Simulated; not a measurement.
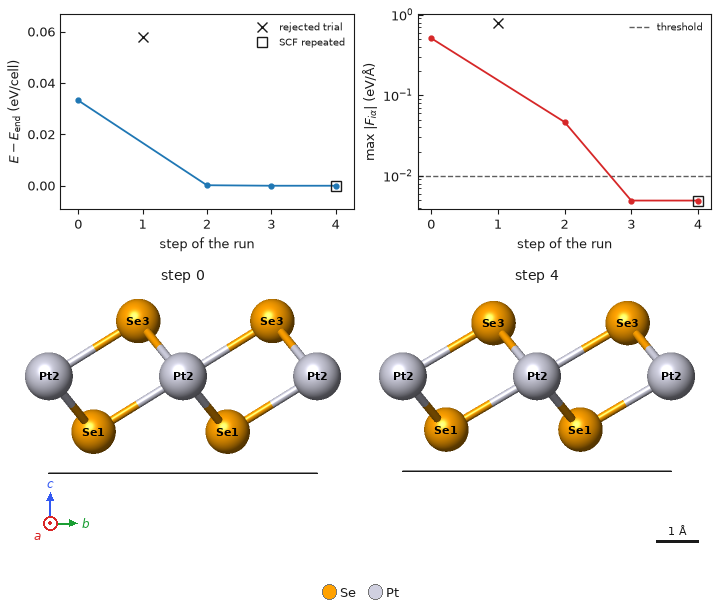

First and last geometry of a relaxation of a slab of composition PtSe2, with the history of the run. Style: ball-and-stick. Shown: the 2 × 2 repeat of the cell, outlined in the plane, without the vacuum, along the a axis.

Case: strain along x +0.050, atoms relaxed.

Theory: DFT PBE+D3(BJ), scalar-relativistic, plane waves, PAW. Settings: plane-wave cutoff 420 eV; k-point mesh 12 × 12 × 1; occupations gaussian; smearing width 0.02 eV; no spin polarisation; atoms relaxed in a fixed cell; force threshold 0.01 eV/Å; at most 40 steps.

Read the history and describe the run.

It converged. The largest moves, 0.058 Å, are those of Se1 and Se3. Se1 goes at 31° to the normal (+c side). Pt stays in place. The lattice vectors keep their values. Near-neighbour distances that change, for instance: Pt2–Se3 2.586 → 2.548 Å. After 2 accepted moves (4 points after the start) the energy has fallen by 33.2 meV per cell of the calculation. The largest force component goes from 0.51 to 0.0049 eV/Å. The line search rejected the trial step at point 1 of the run, counted from 0. 1 step only repeated the SCF at the same geometry.

The PBE+D3(BJ) relaxation behind this (3 atoms in its input) took 58 s of wall time on 2 threads of Arm Neoverse V2, with a peak memory of 0.81 GiB. Launch command: `dft run input.yaml --threads 2 --pin off --max-ram 5120MiB --backend cpu --events-out ev --progress --plain --runs-dir out`. The host was shared with other jobs. The program was a development build.
